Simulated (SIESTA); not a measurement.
**Energy of HfPbO3 along an even scaling of the cell**

System: HfPbO3 (Pm-3m, 5 atoms in the cell).
Method: Kohn-Sham DFT of a periodic cell, LDA, PseudoDojo 0.4 standard, converted to PSML, no spin polarisation (SIESTA 5.4.2).

The 7 runs differ only in the geometry, by an even scaling of the cell at fixed fractional positions. The structure derives from a Materials Project entry.

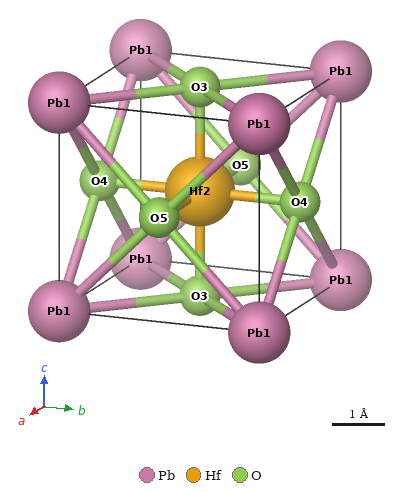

Figure 1. The structure of run 4 (ball-and-stick view of the cell of the calculation, seen slightly off an axis; atoms are numbered from 1 in the order of the input). An atom can appear more than once, as a periodic image.

### Input of run 4
```
SystemName                      HfPbO3
SystemLabel                     HfPbO3
NumberOfSpecies                 3
NumberOfAtoms                   5
%block ChemicalSpeciesLabel
  1  82 Pb
  2  72 Hf
  3   8 O
%endblock ChemicalSpeciesLabel

LatticeConstant                 1.0 Ang
%block LatticeVectors
     4.1554810000     0.0000000000     0.0000000000
     0.0000000000     4.1554810000     0.0000000000
     0.0000000000     0.0000000000     4.1554810000
%endblock LatticeVectors
AtomicCoordinatesFormat         Fractional
%block AtomicCoordinatesAndAtomicSpecies
     0.0000000000     0.0000000000     0.0000000000  1  Pb
     0.5000000000     0.5000000000     0.5000000000  2  Hf
     0.5000000000     0.5000000000     0.0000000000  3  O
     0.5000000000     0.0000000000     0.5000000000  3  O
     0.0000000000     0.5000000000     0.5000000000  3  O
%endblock AtomicCoordinatesAndAtomicSpecies

%block kgrid.MonkhorstPack
    5   0   0  0.0
    0   5   0  0.0
    0   0   5  0.0
%endblock kgrid.MonkhorstPack
XC.Functional                   LDA
XC.Authors                      PW92
PAO.BasisSize                   DZP
PAO.EnergyShift                 0.003 Ry
Mesh.Cutoff                     800 Ry
OccupationFunction              FD
ElectronicTemperature           0.05 eV
MaxSCFIterations                120
SCF.MustConverge                false
SCF.Mixer.Method                Pulay
SCF.Mixer.Weight                0.25
SCF.Mixer.History               8
SCF.DM.Tolerance                5.0e-05
SCF.H.Tolerance                 1.0e-03 eV
WriteForces                     true
Charge.Mulliken                 end
%block PAO.Basis
  Pb 4
  n=6 0 2
    6.142 0.000
  n=6 1 2
    8.773 0.000
  n=5 2 2
    4.164 0.000
  n=6 2 1
    8.773
  Hf 5
  n=5 0 2
    3.241 0.000
  n=6 0 2
    8.098 0.000
  n=5 1 2
    3.929 0.000
  n=6 1 1
    8.098
  n=5 2 2
    7.811 0.000
%endblock PAO.Basis
```

Command:
```bash
siesta < HfPbO3.fdf > HfPbO3.out 2>&1
```

Run 5 differs from it as follows:
```diff
-     4.1554810000     0.0000000000     0.0000000000
-     0.0000000000     4.1554810000     0.0000000000
-     0.0000000000     0.0000000000     4.1554810000
+     4.1830015437     0.0000000000     0.0000000000
+     0.0000000000     4.1830015437     0.0000000000
+     0.0000000000     0.0000000000     4.1830015437
```

### Results, with one run withheld

```tsv
run	volume per atom (Å³)	free energy per atom, from the lowest run given (meV)	pressure (GPa)	gap on the mesh (eV)
1	13.490	1.14	2.80	3.06
2	13.777	0.00	−1.42	2.97
3	14.064	5.90	−5.06	2.89
4	14.351	17.98	−8.38	2.80
5	14.638	?	?	?
6	14.925	58.19	−13.89	2.65
7	15.212	85.22	−16.22	2.58
```

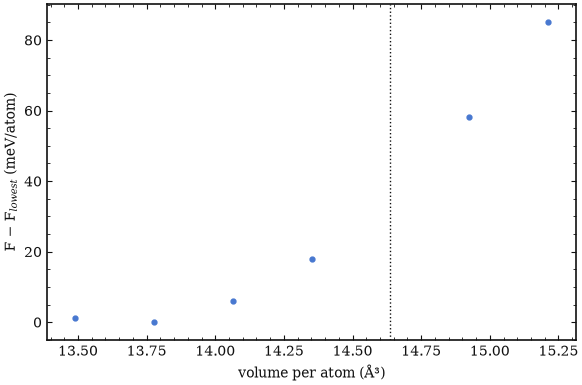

Figure 2. Free energy per atom of the runs given; the dotted line marks run 5.

Fit the runs given and predict run 5.

A cubic polynomial in V^(−2/3) (the Birch–Murnaghan form), fitted to the 6 runs given, misses them by at most 0.02 meV per atom. With x = V^(−2/3) − 0.16988 Å⁻², it reads F = 14.532 − 5982.3 x + 5.9425e+05 x² + 7.9025e+05 x³ (meV per atom). At run 5 it gives 35.61 meV per atom, and the run itself gives 35.63. The slope of the fit gives a pressure −dF/dV of −11.28 GPa there, and the run prints −11.26 GPa. The fit has its minimum at 13.676 Å³ per atom, where V d²F/dV² gives 193 GPa: the bulk modulus at this level, since symmetry fixes the shape and the positions. The gap on the mesh goes, without turning, from 3.06 eV in run 1 to 2.58 eV in run 7; run 5 has 2.73 eV. These are gaps of this functional on this mesh, which can miss the band edges; they aren't the measured gap.

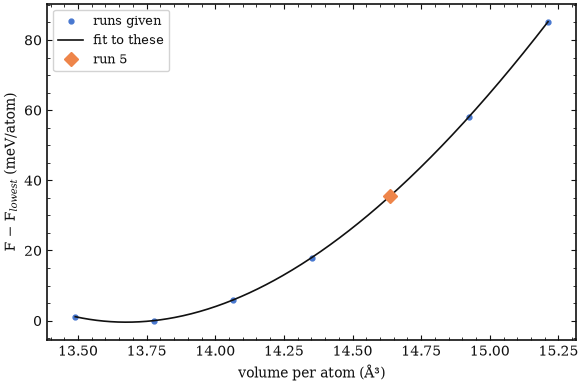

Figure 3. The fit and the withheld run.

### Some lines of the output (run 5)
```
[...]
outcell: Cell volume (Ang**3)        :     73.1921
stepf: Fermi-Dirac step function
siesta: Etot    =     -4788.126979
siesta: FreeEng =     -4788.126979
        iscf     Eharris(eV)        E_KS(eV)     FreeEng(eV)     dDmax    Ef(eV) dHmax(eV)
siesta: E_KS(eV) =            -4800.2924
siesta: E_KS - E_eggbox =     -4800.2924
siesta: Etot    =     -4800.292366
siesta: FreeEng =     -4800.292366
siesta:         Fermi =      -5.475472
siesta: Cell volume =         73.192078 Ang**3
    Orbital volume contribution        =           3.886212 eV
```

Notes: Points of doubt noted for this run: mulliken charges of long orbitals. Spin–orbit coupling is left out, which matters for Hf and Pb. With a small basis of atomic orbitals these values can differ much from converged plane-wave results.

Timing: 7 timed runs behind this (LDA single point; inputs of 5 atoms) took 1.9 to 2.5 min of wall time each (median 2 min), on one thread of Arm Neoverse V1. Launch command of the longest: `siesta HfPbO3.fdf > HfPbO3.out 2>&1`. The hosts were shared with other jobs.
